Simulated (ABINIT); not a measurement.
# Run report: CaC2, oneshot calculation (part 2 of 2)

Continued. System: CaC2 (I4/mmm, 3 atoms in the cell). Method: Kohn-Sham DFT of a periodic cell, PBEsol, PseudoDojo NC SR PBEsol v0.4.1 standard (ABINIT 10.8.3); cutoff 1115.67 eV, 6×6×6 k-mesh, fixed occupations. The structure derives from a Materials Project entry. The run did not end well.

Geometry of the input (Å; fractional positions):
```
-1.9104  1.9104  3.1691
1.9104  -1.9104  3.1691
1.9104  1.9104  -3.1691
Ca 0.0000  0.0000  0.0000
C  0.4005  0.4005  -0.0000
C  0.5995  0.5995  0.0000
```

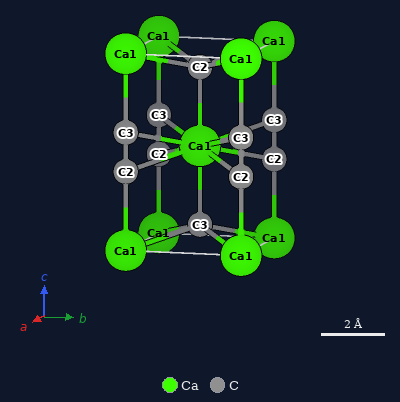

**Figure 1.** The structure (ball-and-stick view of the cell 2 times as large as that of the calculation, set on its symmetry axes, seen slightly off an axis; atoms are numbered from 1 in the order of the input).

The program's output, continued:
```
 Cartesian components of stress tensor (hartree/bohr^3)
  sigma(1 1)= -5.05407633E-08  sigma(3 2)=  0.00000000E+00
  sigma(2 2)= -5.05407633E-08  sigma(3 1)=  0.00000000E+00
  sigma(3 3)=  6.81179412E-08  sigma(2 1)=  0.00000000E+00

--- !ResultsGS
iteration_state: {dtset: 1, }
comment   : Summary of ground state results
lattice_vectors:
- [ -3.6101534,   3.6101534,   5.9886939, ]
- [  3.6101534,  -3.6101534,   5.9886939, ]
- [  3.6101534,   3.6101534,  -5.9886939, ]
lattice_lengths: [   7.86962,    7.86962,    7.86962, ]
lattice_angles: [125.388, 125.388,  80.897, ] # degrees, (23, 13, 12)
lattice_volume:   3.1220757E+02
convergence: {deltae:  4.619E-13, res2:  5.097E-14, residm:  1.533E-14, diffor: null, }
etotal    :  -5.06446418E+01
entropy   :   0.00000000E+00
fermie    :   1.25721313E-01
cartesian_stress_tensor: # hartree/bohr^3
- [ -5.05407633E-08,   0.00000000E+00,   0.00000000E+00, ]
- [  0.00000000E+00,  -5.05407633E-08,   0.00000000E+00, ]
- [  0.00000000E+00,   0.00000000E+00,   6.81179412E-08, ]
pressure_GPa:   3.2327E-04
xred      :
- [  0.0000E+00,   0.0000E+00,   0.0000E+00, Ca]
- [  4.0046E-01,   4.0046E-01,   1.0428E-17,  C]
- [  5.9954E-01,   5.9954E-01,   1.5611E-17,  C]
cartesian_forces: # hartree/bohr
- [ -3.12833590E-22,  -3.04892743E-23,  -0.00000000E+00, ]
- [ -7.21212660E-22,   4.08164603E-22,   8.01076934E-06, ]
- [  1.03404625E-21,  -3.77675328E-22,  -8.01076934E-06, ]
force_length_stats: {min:   3.14315846E-22, max:   8.01076934E-06, mean:   5.34051289E-06, }
...

 Integrated electronic density in atomic spheres:
 ------------------------------------------------
 Atom  Sphere_radius  Integrated_density
    1        2.00000          7.58235507
    2        2.00000          4.21987919
    3        2.00000          4.21987919
================================================================================

 ----iterations are completed or convergence reached----

 Mean square residual over all n,k,spin=   99.443E-18; max=  15.325E-15
 reduced coordinates (array xred) for    3 atoms
       0.000000000000      0.000000000000      0.000000000000
       0.400462790000      0.400462790000      0.000000000000
       0.599537210000      0.599537210000      0.000000000000
 rms dE/dt=  3.9171E-05; max dE/dt=  4.7974E-05; dE/dt below (all hartree)
    1       0.000000000000      0.000000000000      0.000000000000
    2      -0.000047974046     -0.000047974046      0.000047974046
    3       0.000047974046      0.000047974046     -0.000047974046

 cartesian coordinates (angstrom) at end:
    1      0.00000000000000     0.00000000000000     0.00000000000000
    2     -0.00000000000000     0.00000000000000     2.53819750938110
    3      0.00000000000000    -0.00000000000000     3.79996317061890

 cartesian forces (hartree/bohr) at end:
    1     -0.00000000000000    -0.00000000000000    -0.00000000000000
    2     -0.00000000000000     0.00000000000000     0.00000801076934
    3      0.00000000000000    -0.00000000000000    -0.00000801076934
 frms,max,avg= 3.7763129E-06 8.0107693E-06   0.000E+00  0.000E+00  0.000E+00 h/b

 cartesian forces (eV/Angstrom) at end:
    1     -0.00000000000000    -0.00000000000000    -0.00000000000000
    2     -0.00000000000000     0.00000000000000     0.00041193032192
    3      0.00000000000000    -0.00000000000000    -0.00041193032192
 frms,max,avg= 1.9418582E-04 4.1193032E-04   0.000E+00  0.000E+00  0.000E+00 e/A
 length scales=  1.889726125908  1.889726125908  1.889726125908 bohr
              =  1.000000000000  1.000000000000  1.000000000000 angstroms
 Fermi (or HOMO) energy (hartree) =   0.12572   Average Vxc (hartree)=  -0.36219
 Eigenvalues (hartree) for nkpt=  30  k points:
 kpt#   1, nband=  9, wtk=  0.00463, kpt=  0.0000  0.0000  0.0000 (reduced coord)
  -1.29483   -0.59997   -0.59997   -0.59578   -0.34983    0.02277    0.04387    0.09044
   0.09044
 prteigrs : prtvol=0 or 1, do not print more k-points.

--- !EnergyTerms
iteration_state     : {dtset: 1, }
comment             : Components of total free energy in Hartree
kinetic             :  2.11899210005845E+01
hartree             :  1.02462914059088E+01
xc                  : -1.14290552399769E+01
Ewald energy        : -3.51604301176687E+01
psp_core            :  1.21991118075033E+00
local_psp           : -3.95416339174464E+01
non_local_psp       :  2.83035392422688E+00
total_energy        : -5.06446417636214E+01
total_energy_eV     : -1.37811090831924E+03
band_energy         : -6.51263509716639E+00
...

 Cartesian components of stress tensor (hartree/bohr^3)
  sigma(1 1)= -5.05407633E-08  sigma(3 2)=  0.00000000E+00
  sigma(2 2)= -5.05407633E-08  sigma(3 1)=  0.00000000E+00
  sigma(3 3)=  6.81179412E-08  sigma(2 1)=  0.00000000E+00

-Cartesian components of stress tensor (GPa)         [Pressure=  3.2327E-04 GPa]
- sigma(1 1)= -1.48696059E-03  sigma(3 2)=  0.00000000E+00
- sigma(2 2)= -1.48696059E-03  sigma(3 1)=  0.00000000E+00
- sigma(3 3)=  2.00409902E-03  sigma(2 1)=  0.00000000E+00

================================================================================
== DATASET  2 ==================================================================

--- !DatasetInfo
iteration_state: {dtset: 2, }
dimensions: {natom: 3, nkpt: 30, mband: 21, nsppol: 1, nspinor: 1, nspden: 1, mpw: 3949, }
cutoff_energies: {ecut:  41.0, pawecutdg:  -1.0, }
electrons: {nelect:   1.80000000E+01, charge:   0.00000000E+00, occopt:   1.00000000E+00, tsmear:   1.00000000E-02, }
meta: {optdriver: 0, ionmov: 0, optcell: 0, iscf: -2, paral_kgb: 0, }
...

 mkfilename : getden/=0, take file _DEN from output of DATASET   1.

 Real(R)+Recip(G) space primitive vectors, cartesian coordinates (Bohr,Bohr^-1):
 R(1)= -3.6101534  3.6101534  5.9886939  G(1)=  0.0000000  0.1384983  0.0834907
 R(2)=  3.6101534 -3.6101534  5.9886939  G(2)=  0.1384983  0.0000000  0.0834907
 R(3)=  3.6101534  3.6101534 -5.9886939  G(3)=  0.1384983  0.1384983  0.0000000
 Unit cell volume ucvol=  3.1220757E+02 bohr^3
 Angles (23,13,12)=  1.25387593E+02  1.25387593E+02  8.08970278E+01 degrees

 getcut: wavevector=  0.0000  0.0000  0.0000  ngfft=  48  48  48
         ecut(hartree)=     41.000   => boxcut(ratio)=   2.11615
--------------------------------------------------------------------------------

================================================================================
 Non-SCF case, kpt    1 (  0.00000  0.00000  0.00000), residuals and eigenvalues=
  2.75E-13  6.47E-13  3.72E-13  7.36E-13  1.74E-13  8.86E-13  3.26E-13  6.57E-13
  2.57E-13  1.88E-13  1.73E-13  8.90E-13  7.96E-13  8.07E-13  5.34E-13  8.00E-13
  3.26E-13  6.98E-13  4.17E-13  9.76E-06  1.18E-07
 -1.2948E+00 -5.9997E-01 -5.9997E-01 -5.9578E-01 -3.4983E-01  2.2765E-02
  4.3871E-02  9.0439E-02  9.0439E-02  2.3864E-01  2.3864E-01  2.8509E-01
  3.2003E-01  3.4594E-01  4.7247E-01  4.7247E-01  5.0270E-01  5.2530E-01
  6.0226E-01  7.0675E-01  7.6938E-01
 prteigrs : prtvol=0 or 1, do not print more k-points.

--- !ResultsGS
iteration_state: {dtset: 2, }
comment   : Summary of ground state results
lattice_vectors:
- [ -3.6101534,   3.6101534,   5.9886939, ]
- [  3.6101534,  -3.6101534,   5.9886939, ]
- [  3.6101534,   3.6101534,  -5.9886939, ]
lattice_lengths: [   7.86962,    7.86962,    7.86962, ]
lattice_angles: [125.388, 125.388,  80.897, ] # degrees, (23, 13, 12)
lattice_volume:   3.1220757E+02
convergence: {deltae:  0.000E+00, res2:  0.000E+00, residm:  9.963E-13, diffor:  0.000E+00, }
etotal    :  -5.06446418E+01
entropy   :   0.00000000E+00
fermie    :   1.25721313E-01
cartesian_stress_tensor: null
pressure_GPa: null
xred      :
- [  0.0000E+00,   0.0000E+00,   0.0000E+00, Ca]
- [  4.0046E-01,   4.0046E-01,   1.0428E-17,  C]
- [  5.9954E-01,   5.9954E-01,   1.5611E-17,  C]
cartesian_forces: null
force_length_stats: {min: null, max: null, mean: null, }
...

 Integrated electronic density in atomic spheres:
 ------------------------------------------------
 Atom  Sphere_radius  Integrated_density
    1        2.00000          7.58235507
    2        2.00000          4.21987919
    3        2.00000          4.21987919
================================================================================

 ----iterations are completed or convergence reached----

 Mean square residual over all n,k,spin=   50.760E-14; max=  99.628E-14
 reduced coordinates (array xred) for    3 atoms
       0.000000000000      0.000000000000      0.000000000000
       0.400462790000      0.400462790000      0.000000000000
       0.599537210000      0.599537210000      0.000000000000

 cartesian coordinates (angstrom) at end:
    1      0.00000000000000     0.00000000000000     0.00000000000000
    2     -0.00000000000000     0.00000000000000     2.53819750938110
    3      0.00000000000000    -0.00000000000000     3.79996317061890
 length scales=  1.889726125908  1.889726125908  1.889726125908 bohr
              =  1.000000000000  1.000000000000  1.000000000000 angstroms
 Eigenvalues (hartree) for nkpt=  30  k points:
 kpt#   1, nband= 21, wtk=  0.00463, kpt=  0.0000  0.0000  0.0000 (reduced coord)
  -1.29483   -0.59997   -0.59997   -0.59578   -0.34983    0.02277    0.04387    0.09044
   0.09044    0.23864    0.23864    0.28509    0.32003    0.34594    0.47247    0.47247
   0.50270    0.52530    0.60226    0.70675    0.76938
 prteigrs : prtvol=0 or 1, do not print more k-points.

================================================================================
== DATASET  3 ==================================================================

--- !DatasetInfo
iteration_state: {dtset: 3, }
dimensions: {natom: 3, nkpt: 30, mband: 17, nsppol: 1, nspinor: 1, nspden: 1, mpw: 3949, }
cutoff_energies: {ecut:  41.0, pawecutdg:  -1.0, }
electrons: {nelect:   1.80000000E+01, charge:   0.00000000E+00, occopt:   1.00000000E+00, tsmear:   1.00000000E-02, }
meta: {optdriver: 4, gwcalctyp: 15, }
...

 mkfilename : getwfk/=0, take file _WFK from output of DATASET   2.

 mkfilename : getden/=0, take file _DEN from output of DATASET   1.

 SIGMA: Calculation of the GW corrections

 Based on a program developped by R.W. Godby, V. Olevano, G. Onida, and L. Reining.
 Incorporated in ABINIT by V. Olevano, G.-M. Rignanese, and M. Torrent.

 Real(R)+Recip(G) space primitive vectors, cartesian coordinates (Bohr,Bohr^-1):
 R(1)= -3.6101534  3.6101534  5.9886939  G(1)=  0.0000000  0.1384983  0.0834907
 R(2)=  3.6101534 -3.6101534  5.9886939  G(2)=  0.1384983  0.0000000  0.0834907
 R(3)=  3.6101534  3.6101534 -5.9886939  G(3)=  0.1384983  0.1384983  0.0000000
 Unit cell volume ucvol=  3.1220757E+02 bohr^3
 Angles (23,13,12)=  1.25387593E+02  1.25387593E+02  8.08970278E+01 degrees

--- Pseudopotential description ------------------------------------------------
- pspini: atom type   1  psp file is ./Ca.upf
  20.00000  10.00000  180301                  znucl, zion, pspdat
12 -116133 2 -1 1746                          pspcod,pspxc,lmax,lloc,mmax
     nproj     2     2     2

- pspini: atom type   2  psp file is ./C.upf
   6.00000   4.00000  180301                  znucl, zion, pspdat
12 -116133 1 -1 1248                          pspcod,pspxc,lmax,lloc,mmax
     nproj     2     2     0

--------------------------------------------------------------------------------

 ==== K-mesh for the wavefunctions ====
 Number of points in the irreducible wedge :    30
 Reduced coordinates and weights :

     1)     0.00000000E+00  0.00000000E+00  0.00000000E+00       0.00463
     2)     1.66666667E-01  0.00000000E+00  0.00000000E+00       0.03704
     3)     3.33333333E-01  0.00000000E+00  0.00000000E+00       0.03704
     4)     5.00000000E-01  0.00000000E+00  0.00000000E+00       0.01852
   [... 26 further points ...]

 Together with 16 symmetry operations and time-reversal symmetry
 yields   216 points in the full Brillouin Zone.

 ==== Q-mesh for screening function ====
 Number of points in the irreducible wedge :    30
 Reduced coordinates and weights :

     1)     0.00000000E+00  0.00000000E+00  0.00000000E+00       0.00463
     2)     1.66666667E-01  0.00000000E+00  0.00000000E+00       0.03704
     3)     3.33333333E-01  0.00000000E+00  0.00000000E+00       0.03704
     4)     5.00000000E-01  0.00000000E+00  0.00000000E+00       0.01852
     5)     1.66666667E-01  1.66666667E-01  0.00000000E+00       0.03704
     6)     3.33333333E-01  1.66666667E-01  0.00000000E+00       0.07407
     7)     5.00000000E-01  1.66666667E-01  0.00000000E+00       0.07407
     8)    -3.33333333E-01  1.66666667E-01  0.00000000E+00       0.07407
     9)    -1.66666667E-01  1.66666667E-01  0.00000000E+00       0.01852
    10)     3.33333333E-01  3.33333333E-01  0.00000000E+00       0.03704
```

What the run reported:

- outcome: stopped at the time limit
- space group (tolerance 0.01 Å): I4/mmm (139)
- electrons treated: 18
- gap on the k-point mesh: 1.05 eV
- hardware: 1 thread of Arm Neoverse V1, 24 GiB of memory available, shared host
- wall time: 4.4 min
- peak memory: 1.1 GiB

Diagnosis:

The run was cut off by its time limit, so the output is incomplete.
